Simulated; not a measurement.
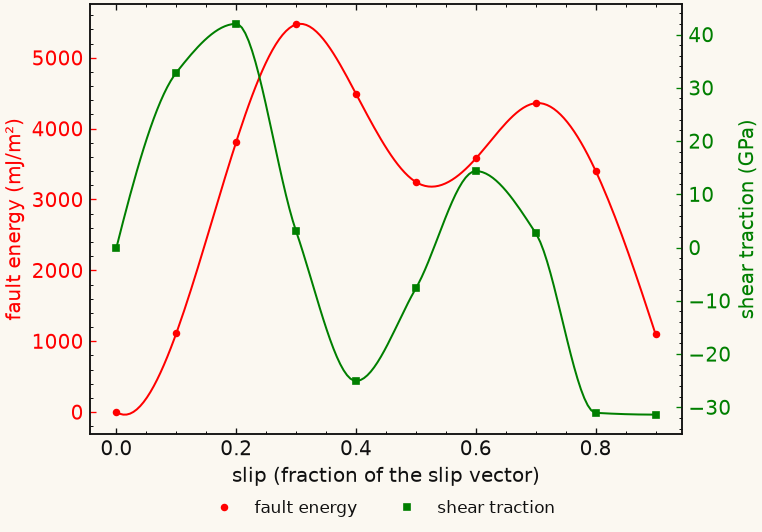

The plot gives the computed fault energy and shear traction against slip for Ga₂O₃, space group C2/m (No. 12).

Starting cell:
```yaml
crystal:
  lattice:
    - [1.38839, 0.00000, -5.63998]
    - [0.00000, 3.03906, 0.00000]
    - [10.86730, 0.00000, 5.64504]
  atoms:
    - { symbol: Ga, position: [0.29573, 0.00000, 0.84052] }
    - { symbol: Ga, position: [0.79573, 0.50000, 0.34052] }
    - { symbol: Ga, position: [0.70427, 0.00000, 0.65948] }
    - { symbol: Ga, position: [0.20427, 0.50000, 0.15948] }
    - { symbol: Ga, position: [0.34425, 0.00000, 0.40873] }
    - { symbol: Ga, position: [0.84425, 0.50000, 0.90873] }
    - { symbol: Ga, position: [0.65575, 0.00000, 0.09127] }
    - { symbol: Ga, position: [0.15575, 0.50000, 0.59127] }
    - { symbol: O, position: [0.05506, 0.00000, 0.91421] }
    - { symbol: O, position: [0.55506, 0.50000, 0.41421] }
    - { symbol: O, position: [0.94494, 0.00000, 0.58579] }
    - { symbol: O, position: [0.44494, 0.50000, 0.08579] }
    - { symbol: O, position: [0.60982, 0.00000, 0.92334] }
    - { symbol: O, position: [0.10982, 0.50000, 0.42334] }
    - { symbol: O, position: [0.39018, 0.00000, 0.57666] }
    - { symbol: O, position: [0.89018, 0.50000, 0.07666] }
    - { symbol: O, position: [0.24005, 0.00000, 0.24629] }
    - { symbol: O, position: [0.74005, 0.50000, 0.74629] }
    - { symbol: O, position: [0.75995, 0.00000, 0.25371] }
    - { symbol: O, position: [0.25995, 0.50000, 0.75371] }
```

How it was computed, with an electronic-structure code: rigid slide of a crystal across a plane by tilting cell vector c, one fault a cell, unrelaxed, by plane-wave density functional theory with PAW datasets, free energies less that of the undisturbed cell; scalar-relativistic. Level: r2SCAN, no spin polarisation.

```tsv
setting	value
wave cutoff	500 eV
k mesh	4×7×2
occupations	Gaussian
smearing width	0.05 eV
k shift	(0, 0, 0) (mesh steps)
start	relaxed
height of the cut	0 (fraction of cell vector c)
slip vector	(1, -1) (multiples of cell vectors a and b)
```

### How high is the barrier to slip, and is there a metastable fault?

The highest fault energy among the points, a lower bound to the barrier to rigid slip along this vector, is 5470 mJ/m² at slip 0.3; a local minimum of 3250 mJ/m² at slip 0.5 lies on this line, which needn't make it a metastable fault.

### Read off the course of the shear traction.

It goes from 0.00 GPa at slip 0.0 to −31.39 GPa at 0.9, not monotonically, with a high of 42.01 GPa at 0.2.

### What does the calculation give for the spacing at cut?

1.83 Å.

Limits of the calculation: gap closes along the scan on a mesh chosen for the insulator; odd k mesh can miss points on the zone edge.

Timing: 10 of the runs behind this (r2SCAN single point; inputs of 20 atoms) took 16 to 33 s of wall time each (median 26 s), on 2 threads of Intel Xeon 6975P-C (Granite Rapids). Launch command: `dft run input.yaml --threads 2 --pin off --max-ram 5120MiB --backend cpu --events-out ev --progress --plain --runs-dir out`. The hosts were shared with other jobs. The program was a development build.
